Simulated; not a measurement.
## Run report: GaBO3, band-structure calculation

- system: GaBO3 (R-3c, 10 atoms in the cell)
- method: DFT with r2SCAN, PAW plane waves, no spin polarisation

The structure derives from an entry of the Crystallography Open Database. It belongs to a series of runs on one base structure; here: semilocal partner. Figures and captions count atoms from 1; the log counts them from 0 in places.

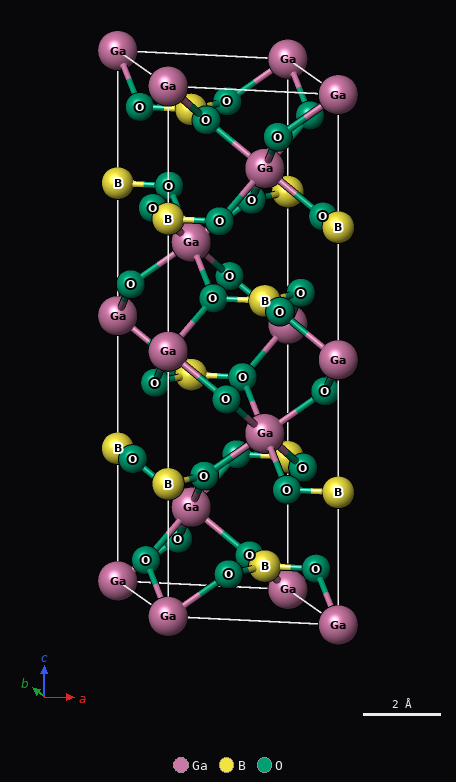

Figure 1. The structure as given in the input (ball-and-stick view of the cell 3 times as large as that of the calculation, set on its symmetry axes, seen slightly off an axis). Near neighbours in the crystal (not all of them lie inside the picture): Ga has 6 O at 1.99 Å; B has 3 O at 1.38 Å; O has 1 B at 1.38 Å and 2 Ga at 1.99 Å.

### Summary

- outcome: converged
- space group (tolerance 0.01 Å): R-3c (167)
- electrons treated: 68
- free energy: −11312.9682 eV
- Fermi energy: 9.746 eV
- gap on the k-point mesh: 4.97 eV
- pressure: −2.04 GPa
- largest force (length of the vector): 0.301 eV/Å
- hardware: 1 thread of an Arm (aarch64) CPU, shared host
- wall time: 1.8 min
- peak memory: 0.65 GiB

### Remarks

The program warns: the structure was made exactly symmetric.

### The input
```yaml
crystal:
  lattice:
    - [2.290524, 3.967299, 0.0]
    - [-2.290524, 3.967299, 0.0]
    - [0.0, -2.644866, 4.741148]
  atoms:
    - { symbol: Ga, position: [0.0, 0.0, 0.0] }
    - { symbol: Ga, position: [0.5, 0.5, 0.5] }
    - { symbol: B, position: [0.25, 0.25, 0.75] }
    - { symbol: B, position: [0.75, 0.75, 0.25] }
    - { symbol: O, position: [0.55201, 0.25, 0.75] }
    - { symbol: O, position: [0.94799, 0.55201, 0.75] }
    - { symbol: O, position: [0.25, 0.94799, 0.75] }
    - { symbol: O, position: [0.44799, 0.75, 0.25] }
    - { symbol: O, position: [0.05201, 0.44799, 0.25] }
    - { symbol: O, position: [0.75, 0.05201, 0.25] }
  symmetry: { tolerance: 0.0003 }
kpoints:
  mp_grid: { grid: [7, 7, 7], shift: [0, 0, 0] }
  band_path:
    path:
      - [0.0, 0.0, 0.0]
      - [0.0, 0.0, 0.5]
      - [0.28146651, -0.28146651, 0.5]
      - [0.28146651, -0.43706697, 0.21853349]
      - [0.5, 0.0, 0.0]
      - [0.0, 0.0, 0.0]
      - [0.35926674, -0.35926674, 0.0]
      - [0.28146651, -0.35926674, 0.35926674]
      - [0.0, -0.5, 0.5]
      - [0.0, 0.0, 0.0]
    npoints: 6
magnetization:
  spin_polarized: false
scf:
  occupations: { method: fermi_dirac, width: 0.0104 }
  lower_state_search: "off"
  max_iter: 200
hamiltonian:
  pseudopotentials: { kind: paw }
  xc: r2scan
basis:
  ecutwfc: 500
  fft_grid_basis: typed
output:
  forces: true
  stress: true
  eigenvalues: true
  bader: true
  populations: true
  elf: true
  write_potential: true
  volumetric_format: npy
  dos:
    e_range: [-12, 8]
    de: 0.05
    projected: { site_lists: { B: [B], Ga: [Ga], O: [O] } }
checkpoint:
  read: saved_state
```

### The program's output
```
Warning: crystal.lattice misses the space group found at crystal.symmetry.tolerance 3.0e-4 in a digit that the deck types, which is why this is a warning: making the lattice exact moves one of its numbers by a whole unit of that number's last typed decimal, or more. The operation that it misses by the most changes a squared length by the fraction 2.16e-6. The run uses the lattice that is a stretch of the typed one, with no rotation, onto the one that keeps every operation to a double's rounding (on a very oblique basis the stretch itself rounds by more); the deck's lattice vector that moved farthest moved by 2.85e-6 Å. To run the lattice as typed, set crystal.symmetry.tolerance under 2.15e-6, the least fraction by which an operation that the lattice misses changes a squared length (the same key also sets how far an atom may lie from its image, so lowering it can lose operations that the atoms keep only within it), or set crystal.symmetry.detect: false (a key that needs symmetry detection or time reversal refuses this as the deck is read). crystal.lattice made exact, in Å and degrees: [[2.290522572803311, 3.967301471978718, -1.2488911686177128e-16], [-2.290522572803311, 3.967301471978718, -1.2488911686177128e-16], [0.0, -2.6448676479858118, 4.741148]]. Pasted over the deck's crystal.lattice, beside positions in fractional coordinates, it runs the same cell (given as lengths and angles, that cell in the form's own orientation, a rigid turn of the misfit's size from the one run here, for which a checkpoint.post_process_only pass over this run's state can be refused: where this run relaxes nothing, give such a pass this deck's own crystal.lattice, as typed; behind a relaxation, as crystal.lattice, the state's own cell, identity.cell in its checkpoint.json), and a matrix so pasted ends this notice, except on a very skew basis of the lattice, where the rounding of the pasted numbers themselves can read as a misfit: the cell is then moved again, and that move is told again. The lattice as run is in this notice's lattice.as_run_ang field (Run.prep()["deck_notices"] in Python, the deck_notice line of an events file, deck_notices of dft run --dry-run=json, or deck_notices in record.json in the deck's checkpoint.write directory).
Engine: dft, aarch64-unknown-linux-gnu
Pseudopotentials: kind: paw
Pseudopotential: Ga, paw, valence charge 13, recommended cutoff 500 eV (meta_gga), Ga.paw
Pseudopotential: B, paw, valence charge 3, recommended cutoff 500 eV (meta_gga), B.paw
Pseudopotential: O, paw, valence charge 6, recommended cutoff 500 eV (meta_gga), O.paw
Functional definition: r2SCAN
  parameter k0 = 0.174
  parameter k1 = 0.065
  parameter a1 = 4.9479
  exchange = r2scan_x(k0 = k0, k1 = k1, a1 = a1)
  correlation = r2scan_c
Crystal: 10 atoms, lattice volume = 86.167 Å³
Basis set: ecut = 500 eV, 2195 PW (Γ), exchange–correlation on 144×144×160 points (64 copies of the dense FFT grid, shifted against one another)
Bands: 44, of which v1, the nominal top of the filled ones, is band 34 counted from 1 (33 counted from 0)
Symmetry: 12 space group operations
Space group: R-3c (ITA 167), of the structure as read, at distance tolerance 1.3e-3 Å
k-points: 44 of 343
Non-local potential: Ga, projectors of the file, l = 0: 2, l = 1: 2, l = 2: 3, l = 3: 1
Non-local potential: B, projectors of the file, l = 0: 2, l = 1: 2, l = 2: 1
Non-local potential: O, projectors of the file, l = 0: 2, l = 1: 2, l = 2: 1
PAW form: soft (Blöchl's): semilocal exchange-correlation on the pseudo side does not see the compensation charge
PAW frozen core: Ga, regenerated for the run's functional (the file was generated under x = pbe(κ = 0.804, μ = 0.2195149727645171), c = pbe(β = 0.06672455060314922))
PAW frozen core: B, regenerated for the run's functional (the file was generated under x = pbe(κ = 0.804, μ = 0.2195149727645171), c = pbe(β = 0.06672455060314922))
PAW frozen core: O, regenerated for the run's functional (the file was generated under x = pbe(κ = 0.804, μ = 0.2195149727645171), c = pbe(β = 0.06672455060314922))
PAW one-centre angular grid: Ga, 590 points (default); XC on 160 Gauss nodes
PAW one-centre angular grid: B, 302 points (default); XC on 160 Gauss nodes
PAW one-centre angular grid: O, 302 points (default); XC on 160 Gauss nodes
Initial density: read from a saved state, or passed on in memory by an earlier SCF of this step, an earlier step, the calling program or the single point that the run made first
Initial wavefunctions: pseudopotential atomic-orbital guess
Functional: x = r2scan, c = r2scan; τ floored in thin density (d = 2e-4 eV/Å³)
iter 1 solved again at ethr=5.97e-7 eV; its pass at ethr=3.10e-3 eV (dr2=4.06e-4 eV) is discarded
SCF iter   1: F=-11312.968070 eV  HF=-11312.966124 eV  |F-HF|=1.95e-3  |Δ(HF+E_count)|=         —  Δρ=1.35e-3  dr2=3.40e-4  dr2_τ=7.57e-4  ethr=5.97e-7  ⟨swp⟩=3.2  Hψ=13527  notcnv=0
preconditioner: auto → Resta (q_TF=auto, 2.623 Å⁻¹)  ε∞=3.9  [insulator: Δε(μ)=4.971 eV  Ē_g=19.522 eV  σ=0.010 eV  W_gap=1.00  n_scr=20 (ndim 8)  ℏωp=33.0 eV  f_vac=0.000  D(μ)=0.00/eV (n_scr^D=0)  ε∞_Penn≈3.9]
SCF iter   2: F=-11312.968198 eV  HF=-11312.967818 eV  |F-HF|=3.80e-4  |Δ(HF+E_count)|=   1.69e-3  Δρ=6.68e-4  dr2=6.12e-5  dr2_τ=9.86e-5  ethr=5.00e-7  ⟨swp⟩=2.0  Hψ=4028  notcnv=0
SCF iter   3: F=-11312.968208 eV  HF=-11312.968180 eV  |F-HF|=2.81e-5  |Δ(HF+E_count)|=   3.62e-4  Δρ=1.93e-4  dr2=9.55e-6  dr2_τ=6.38e-6  ethr=8.99e-8  ⟨swp⟩=3.0  Hψ=3432  notcnv=0
SCF iter   4: F=-11312.968210 eV  HF=-11312.968210 eV  |F-HF|=4.03e-7  |Δ(HF+E_count)|=   2.98e-5  Δρ=3.76e-5  dr2=5.72e-7  dr2_τ=1.73e-7  ethr=1.40e-8  ⟨swp⟩=2.0  Hψ=3432  notcnv=0
SCF iter   5: F=-11312.968210 eV  HF=-11312.968210 eV  |F-HF|=4.02e-7  |Δ(HF+E_count)|=   2.84e-7  Δρ=2.26e-5  dr2=9.33e-8  dr2_τ=1.08e-7  ethr=1.47e-10  ⟨swp⟩=9.7  Hψ=15510  notcnv=0
SCF iter   6: F=-11312.968211 eV  HF=-11312.968211 eV  |F-HF|=5.24e-9  |Δ(HF+E_count)|=   4.20e-7  Δρ=2.68e-6  dr2=1.85e-9  dr2_τ=1.05e-9  ethr=1.37e-10  ⟨swp⟩=8.0  Hψ=10717  notcnv=0
SCF 1 converged in 6 iterations: F = -11312.968211 eV  dr2 = 1.85e-9
  greatest PAW one-centre occupation: 0.997 electrons in one spin orbital (limit 2), on the Ga atom at site 0 (counted from 0), in its partial waves of l = 2
```

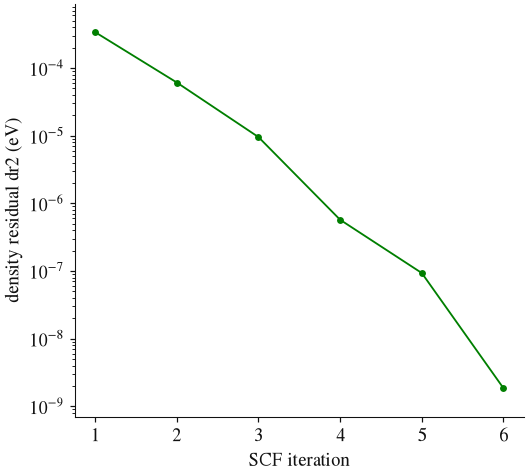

Figure 2. Convergence of the self-consistent field: density residual dr2 against the SCF iteration. The residual falls at every step.

```
NSCF: frozen V_eff on 55 k-points
SCF converged after 6 iterations
Free energy (F): -11312.968211 eV
Harris-Foulkes:  -11312.968211 eV  (|F-HF|=5.24e-9)
Internal energy: -11312.968211 eV  (E = F + TS)
E sigma→0 (E₀):  -11312.968211 eV
Fermi energy:    9.745692 eV
--- Per-component energies (eV) ---
  E_band       = -113.885038
  E_kinetic    = 1396.861348
  E_local      = -5552.627900  (includes V_loc(G=0)·N_el)
  E_nonlocal   = 1184.562984
  E_hartree    = 2381.270498
  E_xc         = -623.099567
  E_vxc        = -828.957294  (∫ρ·V_xc dr)
  E_paw        = -5157.413927  (= ΣΔE_a)
  E_vpaw       = -1126.514517  (= ΣTr[D̂ρ^β])
  E_aug_tail   = 0.006182  (compensation charges beyond the density's cutoff)
  E_vtau       = 50.243316  (kinetic-family band-sum trace: ∫τ·v_τ [+ j·A + Jᵃ·Aᵃ] dr)
  E_ewald      = -4940.993158
  E_core_change = -1.534669  (= ΣΔE_core)
  E_smearing   = -0.000000  (= −TS)
  E_closure    = 0.000000  (closes the sum)
  Σ components = -11312.968211   (vs F -11312.968211, Δ=0.00e0)
--- Forces (eV/Å), atoms counted from 1 ---
  atom   1  Ga     0.00000000    -0.00000000     0.00000000
  atom   2  Ga     0.00000000     0.00000000     0.00000000
  atom   3  B     -0.00000000     0.00000000     0.00000000
  atom   4  B      0.00000000     0.00000000     0.00000000
  atom   5  O     -0.15047015    -0.26062195    -0.00000000
  atom   6  O      0.30094030     0.00000000     0.00000000
  atom   7  O     -0.15047015     0.26062195     0.00000000
  atom   8  O      0.15047015     0.26062195     0.00000000
  atom   9  O     -0.30094030     0.00000000     0.00000000
  atom  10  O      0.15047015    -0.26062195    -0.00000000
  max |Σ_I F_I| component: 5.55e-17 eV/Å
--- Stress (GPa, compression-positive) ---
       -2.760791      -0.000000       0.000000
       -0.000000      -2.760791      -0.000000
       -0.000000      -0.000000      -0.597376
  P = ⅓ Tr σ = -2.0397 GPa (-20.397 kbar)
--- Band table (eV; the first three rows and the last of 44) ---
  k-point 0: bands = ["-13.7148", "-12.3437", "-11.3963", "-11.3963", "-11.0041", "-11.0041", "-5.9051", "-5.9051", "-5.7290", "-5.7290", "-5.6563", "-5.5800", "-5.5800", "-5.5609", "-5.2533", "-5.2533", "-0.1387", "0.2306", "0.2787", "1.0287", "1.0287", "2.5361", "2.5361", "3.6613", "3.8412", "5.0831", "5.0831", "5.9250", "5.9250", "6.3906", "6.5372", "6.5372", "7.2529", "7.2529", "12.2238", "14.4723", "15.4019", "18.1165", "18.5409", "18.5409", "19.0966", "19.2589", "21.2888", "21.2890"]
  k-point 1: bands = ["-13.6568", "-12.4246", "-11.3787", "-11.3787", "-11.0257", "-11.0257", "-5.8755", "-5.8755", "-5.7202", "-5.7202", "-5.6488", "-5.5869", "-5.5869", "-5.5644", "-5.2886", "-5.2886", "-0.2769", "0.2121", "0.5840", "1.1075", "1.1075", "2.4964", "2.4964", "3.7597", "3.7771", "5.0917", "5.0917", "5.8949", "5.8949", "6.1440", "6.5341", "6.5341", "7.1977", "7.1977", "12.3225", "14.6238", "15.1654", "17.8291", "18.6588", "18.6588", "19.1988", "19.5159", "21.1325", "21.1325"]
  k-point 2: bands = ["-13.4901", "-12.6420", "-11.3287", "-11.3287", "-11.0849", "-11.0849", "-5.7932", "-5.7932", "-5.6949", "-5.6949", "-5.6303", "-5.6070", "-5.6070", "-5.5743", "-5.3846", "-5.3846", "-0.3508", "0.0468", "1.2650", "1.3328", "1.3328", "2.3385", "2.3385", "3.5030", "4.0389", "5.1738", "5.1738", "5.5762", "5.7993", "5.7993", "6.5529", "6.5529", "7.0312", "7.0312", "12.5884", "14.5420", "15.0912", "17.2438", "19.0128", "19.0128", "19.4164", "19.8592", "20.7280", "20.7280"]
  k-point 43: bands = ["-12.7887", "-12.5021", "-11.6844", "-11.6761", "-11.3362", "-11.3132", "-5.7986", "-5.7198", "-5.6964", "-5.6734", "-5.6186", "-5.6074", "-5.5790", "-5.5777", "-5.5676", "-5.5148", "0.3451", "0.7105", "1.3409", "1.5503", "1.7602", "2.0111", "2.6357", "3.2826", "3.8289", "4.5358", "4.8426", "5.2900", "5.3061", "6.2000", "6.4326", "6.5563", "6.9946", "7.2397", "14.3457", "14.4357", "15.4621", "16.4279", "17.2475", "18.3807", "19.5336", "19.9067", "21.0178", "21.4630"]
--- Löwdin populations: 10 sites ---
  site symbol       q [e]
     0     Ga     11.8586
     1     Ga     11.8586
     2      B      2.3385
     3      B      2.3385
     4      O      6.5492
     5      O      6.5492
     6      O      6.5492
     7      O      6.5492
     8      O      6.5492
     9      O      6.5492
  spilling = 0.004570 (of n_electrons = 68.000000)
--- Bader charges: 10 sites ---
  site symbol  charge [e]  shift [e]
     0     Ga      2.0720     0.0118
     1     Ga      2.0720     0.0118
     2      B      2.4245     0.0005
     3      B      2.4244     0.0005
     4      O     -1.4988     0.0038
     5      O     -1.4988     0.0038
     6      O     -1.4988     0.0038
     7      O     -1.4988     0.0038
     8      O     -1.4988     0.0038
     9      O     -1.4988     0.0038
  estimated error of the sums over rays = 4.4e-4 e
```

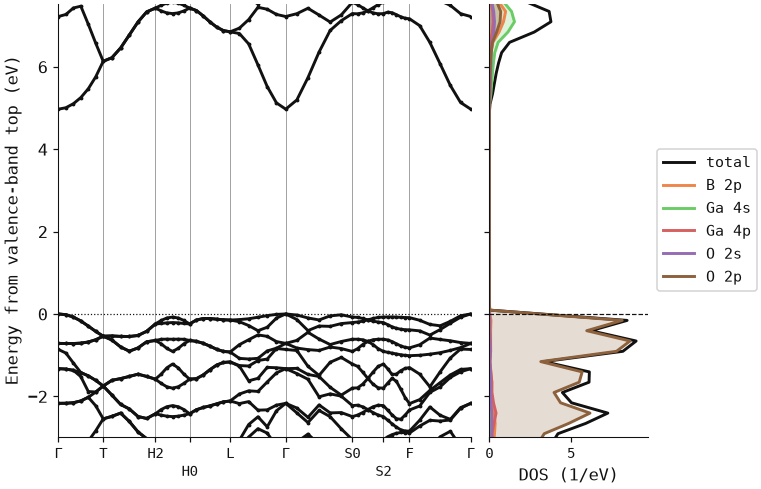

Figure 3. Band structure along Γ–T–H2–H0–L–Γ–S0–S2–F–Γ and density of states (projected on Löwdin-orthogonalised atomic shells), with energies from the valence-band top. There is a gap of 4.97 eV on this path, direct, at Γ.

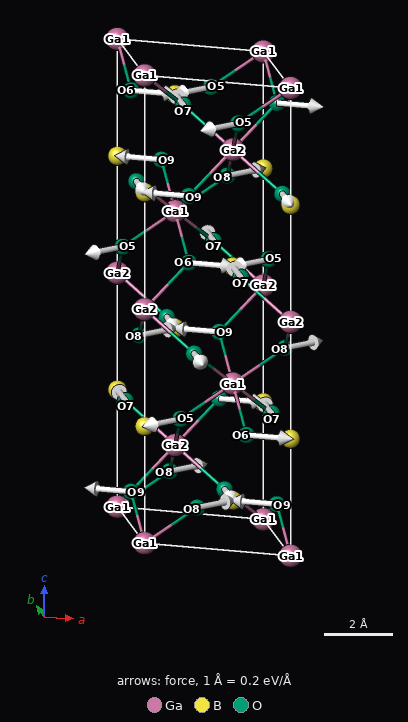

Figure 4. Forces on the atoms as white arrows (ball-and-stick view of the cell 3 times as large as that of the calculation, set on its symmetry axes, seen slightly off an axis; atoms are numbered from 1 in the order of the input). The largest act on all 6 O atoms (0.30 eV/Å). The geometry is not a stationary point of this energy.

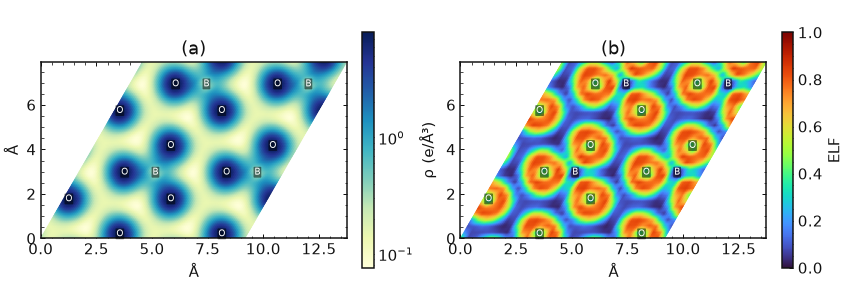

Figure 5. (a) valence pseudo-density; (b) electron localisation function on the plane of lattice vectors 1 and 2 of the input at fractional height 0.250 along vector 3, 2 × 2 cells, interpolated from points about 0.3 Å apart. The plane passes within 0.2 Å of B and O sites. The density in this plane falls to 0.08 e/Å³ at its lowest. The fields are smooth PAW fields, not the true ones close to the nuclei.
